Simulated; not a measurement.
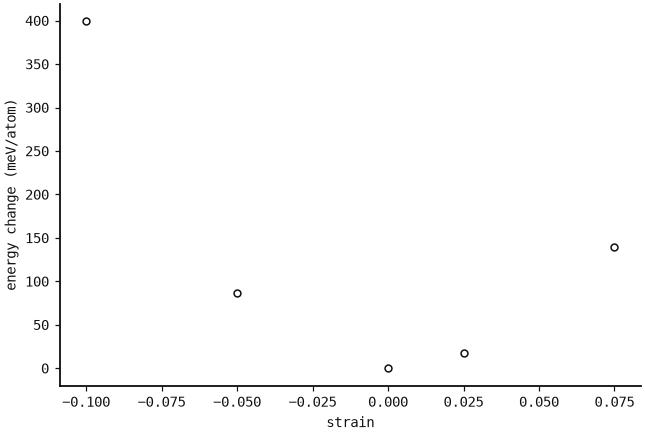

Plotted: energy change against strain for Al₃Ni₂, space group P-3m1 (No. 164).

Structure:
```xyz
5
Lattice="4.0067 0.0000 0.0000 -2.0034 3.4699 0.0000 0.0000 0.0000 4.8615" Properties=species:S:1:pos:R:3 pbc="T T T"
Al    0.0000    0.0000    0.0000
Al    0.0000    2.3133    3.1524
Al    2.0034    1.1566    1.7091
Ni    0.0000    2.3133    0.7108
Ni    2.0034    1.1566    4.1507
```

Method: homogeneous strain of a crystal along one Voigt pattern with engineering shear, fractional coordinates fixed, by plane-wave density functional theory with PAW datasets, free energies less that of the undisturbed cell, pressure positive in compression; scalar-relativistic. Level: r2SCAN, no spin polarisation.

```json
{"setting": "wave cutoff", "value": "500 eV"}
{"setting": "k mesh", "value": "12×12×10"}
{"setting": "occupations", "value": "Gaussian"}
{"setting": "smearing width", "value": "0.15 eV"}
{"setting": "k shift", "value": "(0, 0, 0) (mesh steps)"}
{"setting": "start", "value": "relaxed"}
{"setting": "strain pattern", "value": "(1, 1, 0, 0, 0, 0) (xx yy zz yz xz xy with engineering shear)"}
```

From this curve and the settings, what does the calculation give for the tensile stress summed over the strain pattern and pressure at the same points?

The tensile stress summed over the strain pattern rises from −120 GPa at strain −0.100 to 37 GPa at 0.075, and changes sign near 0.000. The pressure falls from 49.0 GPa at strain −0.100 to −14.5 GPa at 0.075, and changes sign near 0.000.

| strain | tensile stress summed over the strain pattern (GPa) | pressure (GPa) |
| --- | --- | --- |
| −0.100 | −120 | 49.0 |
| −0.050 | −46 | 18.7 |
| 0.000 | 0 | 0.0 |
| 0.025 | 16 | −6.3 |
| 0.075 | 37 | −14.5 |

Limits of the calculation: no spin polarisation, a magnetic state may lie lower.

Run times: 5 of the runs behind this (r2SCAN single point; inputs of 5 atoms) took 70 s to 2.1 min of wall time each (median 77 s), on one thread of Intel Xeon at 2.5 GHz (Skylake/Cascade Lake). Launch command: `dft run input.yaml --threads 1 --pin off --max-ram 2560MiB --backend cpu --events-out ev --progress --plain --runs-dir out`. The hosts were shared, so the times are rough. The program was a development build.
